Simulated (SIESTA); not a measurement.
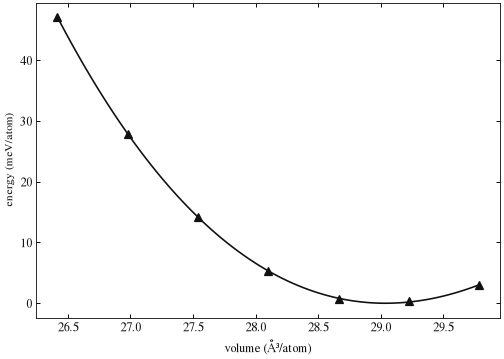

The figure shows the energy against volume.

Calculation (SIESTA 5.4.2): DFT in numerical atomic orbitals with pseudopotentials, no spin polarisation; energies at scaled volumes of the given cell, shape and fractions fixed, counted from the fit's minimum, third-order Birch-Murnaghan fit. Level: PBE with D4.

Question: For which of these solids was it computed?
A. ZnS, F-43m (No. 216)
B. CdSe, P6_3mc (No. 186)
C. CdTe, F-43m (No. 216)

Answer: B, CdSe: energy from 0.32 meV/atom to 47.06 meV/atom, V0 29.04 Å³/atom, B0 52.9 GPa. The others give: ZnS, energy from 0.36 meV/atom to 25.13 meV/atom, V0 19.92 Å³/atom, B0 73.3 GPa; CdTe, energy from 0.32 meV/atom to 69.14 meV/atom, V0 34.66 Å³/atom, B0 45.9 GPa.

For CdSe, limits of the calculation: the atomic fractions, and in a volume scan the shape, are frozen while scaling, which makes layered, chain and framework solids too stiff.

For ZnS, limits of the calculation: short basis over semicore shells; valence orbitals made in semicore potential.

Cost: 3 timed runs behind this (PBE+D4 equation of state; inputs of 2 to 4 atoms) took 95 s to 3.9 min of wall time each, on one thread of Arm Neoverse V1 or Arm Neoverse V2. The hosts were shared, so the times are rough.
